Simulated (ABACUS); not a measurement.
## AlP: 7 runs along one coordinate

System: AlP (F-43m, 2 atoms in the cell).
Method: Kohn-Sham DFT of a periodic cell, PBE, PseudoDojo NC SR 0.4.1 PBE standard, no spin polarisation (ABACUS 3.10.1).

The 7 runs differ only in the geometry, by an even scaling of the cell at fixed fractional positions. The structure derives from an entry of the Crystallography Open Database.

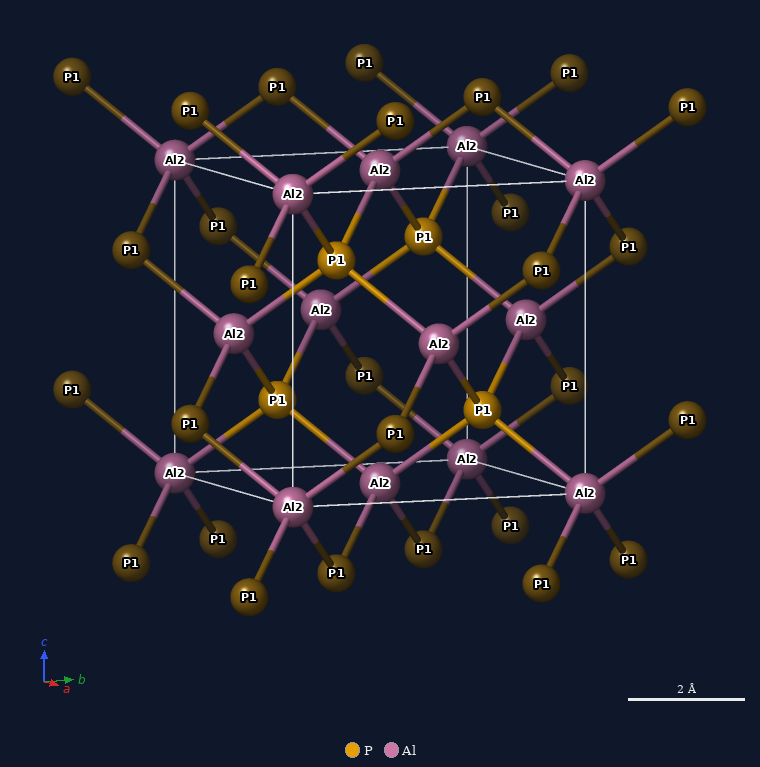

Figure 1. The structure of run 4 (ball-and-stick view of the cell 4 times as large as that of the calculation, set on its symmetry axes, seen slightly off an axis; neighbours outside the cell are drawn fainter; atoms are numbered from 1 in the order of the input).

### Input file of run 4
```
INPUT_PARAMETERS
suffix              AlP
calculation         scf
basis_type          pw
pseudo_dir          ./
symmetry            1
dft_functional      pbe
ecutwfc             44
pseudo_rcut         10
nspin               1
nbands              8
ks_solver           dav
smearing_method     fd
smearing_sigma      0.00367493
scf_thr             1e-08
scf_nmax            100
mixing_type         broyden
mixing_beta         0.7
cal_force           1
cal_stress          1
kpar                4
```

### File STRU of run 4
```
ATOMIC_SPECIES
P 30.9738 P.upf
Al 26.9815 Al.upf

LATTICE_CONSTANT
1.8897261246

LATTICE_VECTORS
0.0000000000 2.7255000000 2.7255000000
2.7255000000 0.0000000000 2.7255000000
2.7255000000 2.7255000000 0.0000000000

ATOMIC_POSITIONS
Direct

P
0.0
1
0.7500000000 0.7500000000 0.7500000000 1 1 1

Al
0.0
1
0.0000000000 0.0000000000 0.0000000000 1 1 1
```

### File KPT of run 4
```
K_POINTS
0
Gamma
8 8 8 0 0 0
```

Command:
```bash
OMP_NUM_THREADS=1 mpirun -np 4 abacus > log
```

Run 2 differs from it as follows:
```diff
-0.0000000000 2.7255000000 2.7255000000
-2.7255000000 0.0000000000 2.7255000000
-2.7255000000 2.7255000000 0.0000000000
+0.0000000000 2.6886644034 2.6886644034
+2.6886644034 0.0000000000 2.6886644034
+2.6886644034 2.6886644034 0.0000000000
```

### Results, with one run withheld

| run | volume per atom (Å³) | free energy per atom, from the lowest run given (meV) | pressure (GPa) | gap on the mesh (eV) |
| --- | --- | --- | --- | --- |
| 1 | 19.031 | 48.43 | 9.20 | 1.44 |
| 2 | 19.436 | ? | ? | ? |
| 3 | 19.841 | 13.86 | 4.63 | 1.53 |
| 4 | 20.246 | 4.67 | 2.67 | 1.57 |
| 5 | 20.651 | 0.20 | 0.90 | 1.61 |
| 6 | 21.056 | 0.00 | −0.71 | 1.64 |
| 7 | 21.461 | 3.67 | −2.17 | 1.68 |

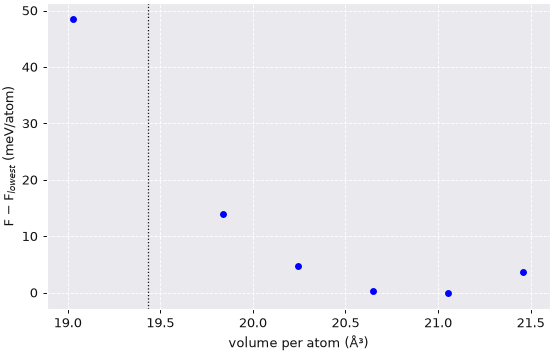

Figure 2. Free energy per atom of the runs given; the dotted line marks run 2.

Fit the runs given and predict run 2.

A cubic polynomial in V^(−2/3) (the Birch–Murnaghan form), fitted to the 6 runs given, misses them by under 0.01 meV per atom. With x = V^(−2/3) − 0.13414 Å⁻², it reads F = 3.0282 + 3093.6 x + 6.9598e+05 x² + 2.4537e+05 x³ (meV per atom). At run 2 it gives 28.26 meV per atom, and the run itself gives 28.26. The slope of the fit gives a pressure −dF/dV of 6.80 GPa there, and the run prints 6.80 GPa. The fit has its minimum at 20.872 Å³ per atom, where V d²F/dV² gives 82.4 GPa: the bulk modulus at this level, since symmetry fixes the shape and the positions. The gap on the mesh goes, without turning, from 1.44 eV in run 1 to 1.68 eV in run 7; run 2 has 1.48 eV. These are gaps of this functional on this mesh, which can miss the band edges; they aren't the measured gap.

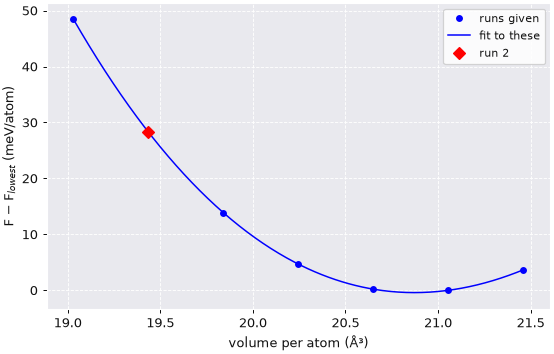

Figure 3. The fit and the withheld run.

### Some lines of the output (run 2)
```
[...]
                          Volume (Bohr^3) = 262.323
                             Volume (A^3) = 38.8722
 E_Fermi        0.4302678991         5.8540950941
 E_Fermi        0.4534733818         6.1698218833
 E_Fermi        0.4545693372         6.1847331226
 E_Fermi        0.4573930269         6.2231513916
 E_Fermi        0.4579185686         6.2303017524
 E_Fermi        0.4578771975         6.2297388700
 E_KS(sigma->0) -18.5733320640       -252.7031469165
 E_Fermi        0.4578627929         6.2295428858
 final etot is -252.70314692 eV
 EFERMI = 6.2295428858 eV
 TOTAL-PRESSURE: 68.021840 KBAR
 !FINAL_ETOT_IS -252.7031469207693135 eV
```

Timing: 7 timed runs behind this (PBE equation of state; inputs of 2 atoms) took 1.4 to 1.8 s of wall time each (median 1.5 s), on 4 MPI ranks of AMD EPYC 7B13 (Zen 3). The hosts were shared, so the times are rough.
